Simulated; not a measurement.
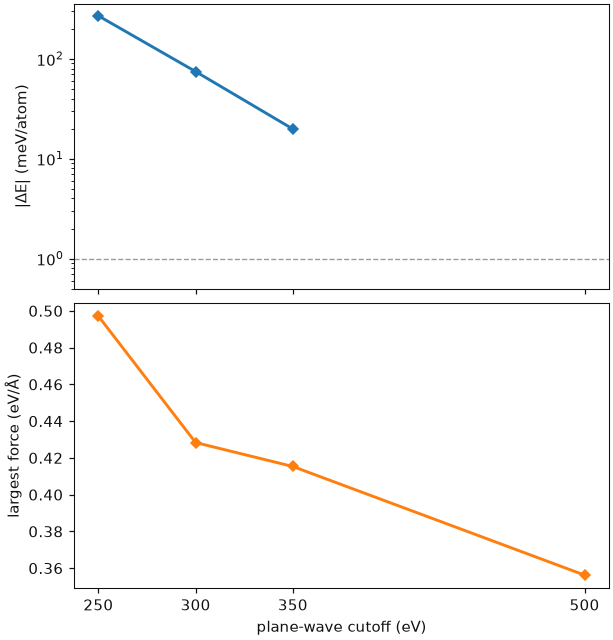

One cell, run at 4 values of the plane-wave cutoff (density cutoff scaled with it).
The run: HC (P-3m1, 4 atoms in the cell), by DFT PBEsol, scalar-relativistic, plane waves, PAW; 12×12×6 k-mesh, Gaussian smearing of 0.02 eV.
ΔE is the free energy less its value at the largest setting, 500 eV.
Dashed lines or grey bands mark the tolerance: 1 meV/atom.
The atoms sit off their equilibrium sites.

**What is enough for the free energy to 1 meV/atom?**

The free energy at the last setting but one, 350 eV, is still more than 1 meV/atom from the largest setting's value, so the scan doesn't show it converged. It is off by 270 meV/atom at 250 eV, 75 meV/atom at 300 eV and 20 meV/atom at 350 eV (always above it). The smaller bases give higher energies, which fall towards the limit as the basis grows.

**And the largest force, to 0.005 eV/Å?**

The largest force at the last setting but one, 350 eV, is still more than 0.005 eV/Å from the largest setting's value, so the scan doesn't show it converged. It is 0.497 eV/Å at 250 eV, 0.428 eV/Å at 300 eV, 0.415 eV/Å at 350 eV and 0.356 eV/Å at 500 eV.

Run times: 4 timed runs behind this (PBEsol single point; inputs of 4 atoms) needed 0.51 to 0.91 s of wall time each, on 2 threads (processor not recorded). The program was a development build.
